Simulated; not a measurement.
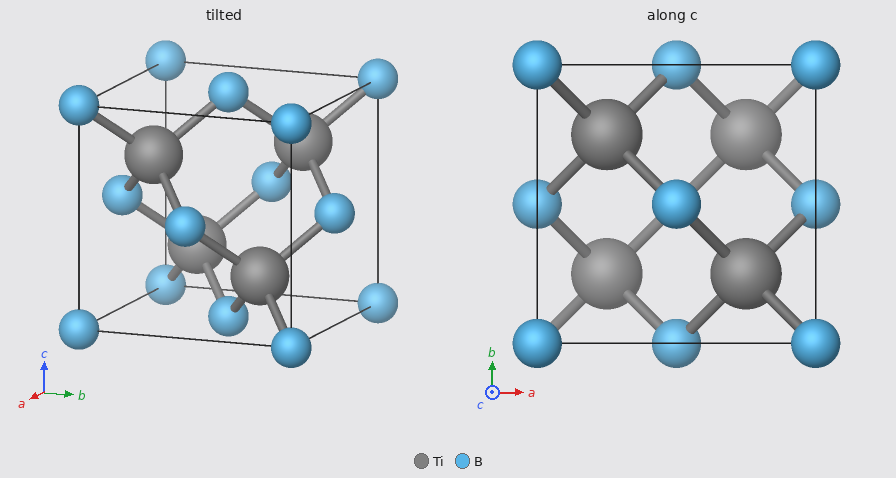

View slightly off an axis and along the c axis, drawn as a ball-and-stick model. The wireframe shows the conventional unit cell.

TiB, zinc blende (sphalerite type), space group F-43m (No. 216), a = 4.960 Å, b = 4.960 Å, c = 4.960 Å, α = 90.00°, β = 90.00°, γ = 90.00°. The starting point was a structure as deposited in the Crystallography Open Database. Earlier steps of the study may have refined or changed the cell and positions. The program was used for an electronic-structure calculation on it.

This one geometry was computed with an electronic-structure code (DFT, plane waves, PAW) at three levels of theory: PBE, r2SCAN and PBEsol.

### Which level gives the highest pressure at this volume, and what does that say about its equilibrium volume?

Highest: PBE (0.0 GPa) and r2SCAN (-0.4 GPa), which points to the largest equilibrium volume. Lowest, with the smallest volume: PBEsol (-3.3 GPa). Levels within 0.5 GPa of each other can't be told apart.

### How does the band gap change with the level of theory?

All levels give a metal.

### Collect the results in a table.

| level | cutoff (eV) | k-mesh of the run's cell | gap (eV) | pressure (GPa) |
| --- | --- | --- | --- | --- |
| PBE | 420 | 14×14×14 | metal | 0.0 |
| r2SCAN | 500 | 14×14×14 | metal | -0.4 |
| PBEsol | 420 | 14×14×14 | metal | -3.3 |

Gaps are taken on the k-mesh, the band path or extra points of each run.

Wall-clock times with 2 atoms in the input: PBE single point, 34 s; PBEsol single point, 35 s; r2SCAN single point, 52 s. They ran on one thread (processor not recorded). Launch command: `dft run input.yaml --threads 1 --pin off --max-ram 2560MiB --backend cpu --events-out ev --progress --plain --runs-dir out`. This isn't a like-for-like benchmark. The program was a development build.
